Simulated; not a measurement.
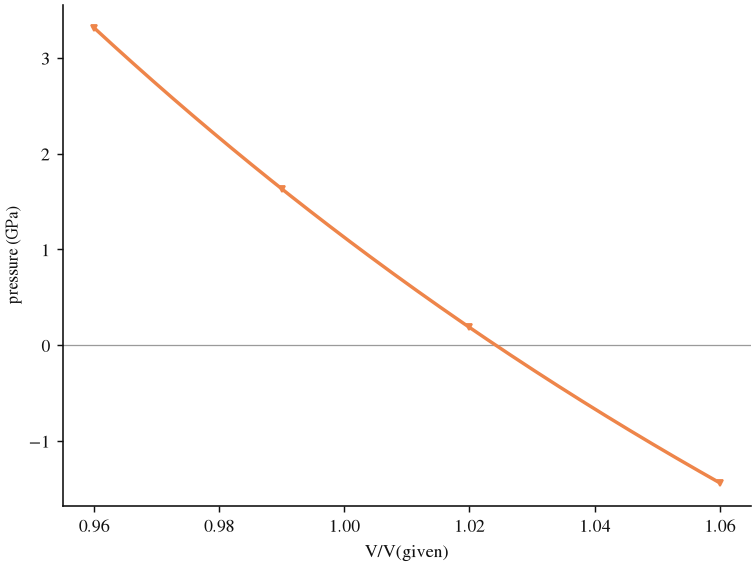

The plot gives the computed pressure against V/V(given) for MgSe, space group P6_3mc (No. 186).

Cell as given: a = 4.221 Å, b = 4.221 Å, c = 6.817 Å, α = 90.00°, β = 90.00°, γ = 120.00°; 4 atoms.

Calculation: periodic Kohn-Sham DFT of a crystal at fixed atoms, scaled to the stated factor times the given cell; pressure positive in compression. Level: PBE.

- method: all-electron PAW
- relativity: scalar
- k mesh: 7×7×4
- occupations: Fermi–Dirac
- smearing width: 0.01 eV
- nucleus: Gaussian

V(given) is 26.30 Å³/atom.

The numbers behind the figure:

| V/V(given) | pressure (GPa) |
| --- | --- |
| 0.96 | 3.316 |
| 0.99 | 1.633 |
| 1.02 | 0.185 |
| 1.06 | −1.439 |

Caveats: the atomic fractions, and in a volume scan the shape, are frozen while scaling, which makes layered, chain and framework solids too stiff.

Time and hardware: 4 timed runs behind this (inputs of 4 atoms) took 8.5 to 10 s of wall time each, on one thread of Intel Xeon Platinum 8488C (Sapphire Rapids). The hosts were shared, so the times are rough. The program was a development build.
